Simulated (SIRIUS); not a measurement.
## A series of single points on AlN

System: AlN (F-43m, 2 atoms in the cell).
Method: Kohn-Sham DFT of a periodic cell, PBEsol, dojo-sr-pbesol-0.4.1-standard, no spin polarisation (SIRIUS 7.10.0).

The 7 runs differ only in the geometry, by an even scaling of the cell at fixed fractional positions. The structure derives from a Materials Project entry.

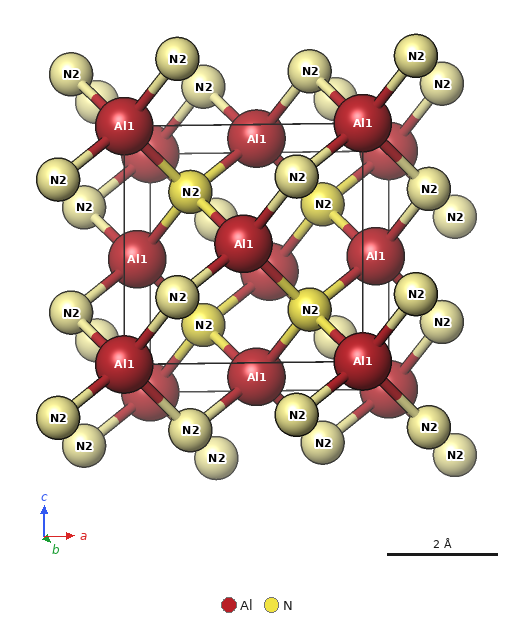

Figure 1. The structure of run 4 (ball-and-stick view of the cell 4 times as large as that of the calculation, set on its symmetry axes, seen at an oblique angle; neighbours outside the cell are drawn fainter; atoms are numbered from 1 in the order of the input). An atom can appear more than once, as a periodic image.

**Input of run 4**
```
{
  "control": {
    "processing_unit": "cpu",
    "verbosity": 2,
    "num_bands_to_print": 10,
    "print_forces": true,
    "print_stress": true
  },
  "parameters": {
    "electronic_structure_method": "pseudopotential",
    "xc_functionals": ["XC_GGA_X_PBE_SOL", "XC_GGA_C_PBE_SOL"],
    "gk_cutoff": 9.2,
    "pw_cutoff": 18.4,
    "ngridk": [10, 10, 10],
    "shiftk": [0, 0, 0],
    "smearing": "fermi_dirac",
    "smearing_width": 0.0018374661,
    "num_bands": 10,
    "num_mag_dims": 0,
    "num_dft_iter": 100,
    "energy_tol": 1e-08,
    "density_tol": 1e-06
  },
  "iterative_solver": {
    "type": "davidson",
    "min_tolerance": 1e-09,
    "tolerance_scale": [0.1, 0.25]
  },
  "mixer": {
    "type": "anderson",
    "beta": 0.7,
    "max_history": 8
  },
  "settings": {
    "tol_ne": 1e-10,
    "pseudo_grid_cutoff": 6.5
  },
  "unit_cell": {
    "lattice_vectors": [
      [0.0, 4.127149685591, 4.127149685591],
      [4.127149685591, 0.0, 4.127149685591],
      [4.127149685591, 4.127149685591, 0.0]
    ],
    "atom_coordinate_units": "lattice",
    "atom_types": ["Al", "N"],
    "atom_files": {
      "Al": "Al.json",
      "N": "N.json"
    },
    "atoms": {
      "Al": [
        [0.0, 0.0, 0.0]
      ],
      "N": [
        [0.25, 0.25, 0.25]
      ]
    }
  }
}
```

Command:
```bash
upf_to_json Al.upf
upf_to_json N.upf
OMP_NUM_THREADS=1 sirius.scf --input=sirius.json --output=out.json --task=0
```

Run 5 differs from it as follows:
```diff
-      [0.0, 4.127149685591, 4.127149685591],
-      [4.127149685591, 0.0, 4.127149685591],
-      [4.127149685591, 4.127149685591, 0.0]
+      [0.0, 4.154482599219, 4.154482599219],
+      [4.154482599219, 0.0, 4.154482599219],
+      [4.154482599219, 4.154482599219, 0.0]
```

**Results, with one run withheld**

| run | volume per atom (Å³) | free energy per atom, from the lowest run given (meV) | pressure (GPa) | gap on the mesh (eV) |
| --- | --- | --- | --- | --- |
| 1 | 9.792 | 31.39 | 15.56 | 3.22 |
| 2 | 10.001 | 14.62 | 10.30 | 3.21 |
| 3 | 10.209 | 4.36 | 5.54 | 3.20 |
| 4 | 10.417 | 0.00 | 1.22 | 3.19 |
| 5 | 10.626 | ? | ? | ? |
| 6 | 10.834 | 6.84 | −6.25 | 3.17 |
| 7 | 11.042 | 17.08 | −9.47 | 3.16 |

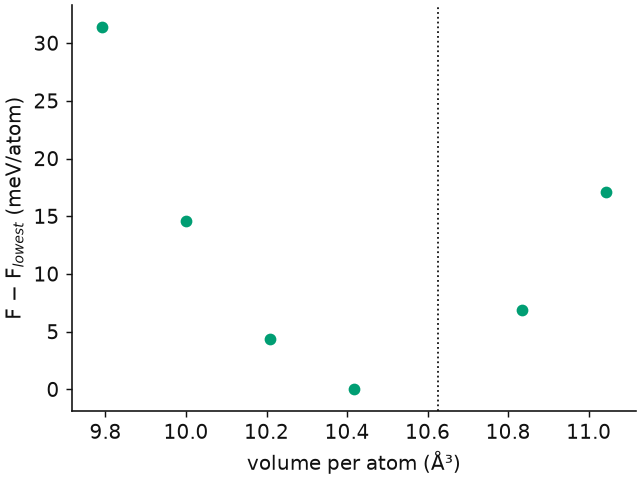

Figure 2. Free energy per atom of the runs given; the dotted line marks run 5.

Estimate the energy of run 5 from the others.

A cubic polynomial in V^(−2/3) (the Birch–Murnaghan form), fitted to the 6 runs given, misses them by at most 0.02 meV per atom. With x = V^(−2/3) − 0.21033 Å⁻², it reads F = 0.5491 + 1035.6 x + 3.3837e+05 x² − 1.7364e+05 x³ (meV per atom). At run 5 it gives 0.99 meV per atom, and the run itself gives 0.99. The slope of the fit gives a pressure −dF/dV of −2.69 GPa there, and the run prints −2.69 GPa. The fit has its minimum at 10.481 Å³ per atom, where V d²F/dV² gives 201 GPa: the bulk modulus at this level, since symmetry fixes the shape and the positions. The gap on the mesh goes, without turning, from 3.22 eV in run 1 to 3.16 eV in run 7; run 5 has 3.18 eV. These are gaps of this functional on this mesh, which can miss the band edges; they aren't the measured gap.

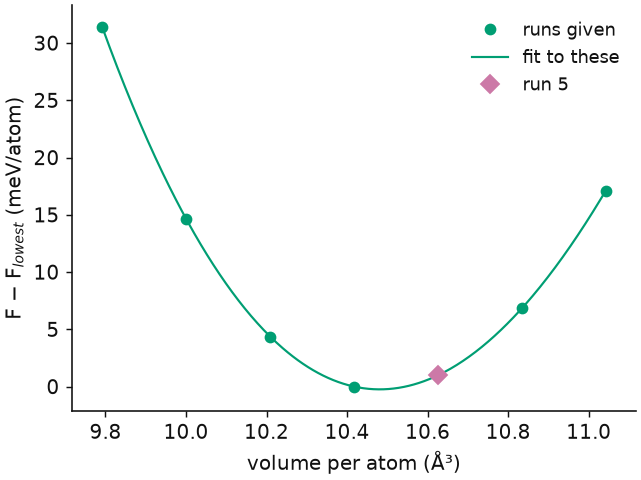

Figure 3. The fit and the withheld run.

**Some lines of the output (run 5)**
```
[...]
[find] Total energy                   :     -12.76324422 (Ha),     -25.52648845 (Ry)
[find] Free energy (E-TS)             :     -12.76324422 (Ha),     -25.52648845 (Ry)
[find] band gap (eV)                  :       3.17827534
[find] Efermi                         :       0.31266152
[find] Total energy                   :     -12.76324423 (Ha),     -25.52648846 (Ry)
[find] Free energy (E-TS)             :     -12.76324423 (Ha),     -25.52648846 (Ry)
[find] band gap (eV)                  :       3.17877003
[find] Efermi                         :       0.31265432
[find] band gap (eV)                  :       3.17851239
[find] Efermi                         :       0.31265834
[find] band gap (eV)                  :       3.17846665
[find] Efermi                         :       0.31265905
[find] band gap (eV)                  :       3.17857346
[find] Efermi                         :       0.31265739
```

Run times: 7 timed runs behind this (PBEsol single point; inputs of 2 atoms) took 17 to 23 s of wall time each (median 22 s), on one thread of Arm Neoverse V2. The hosts were shared with other jobs.
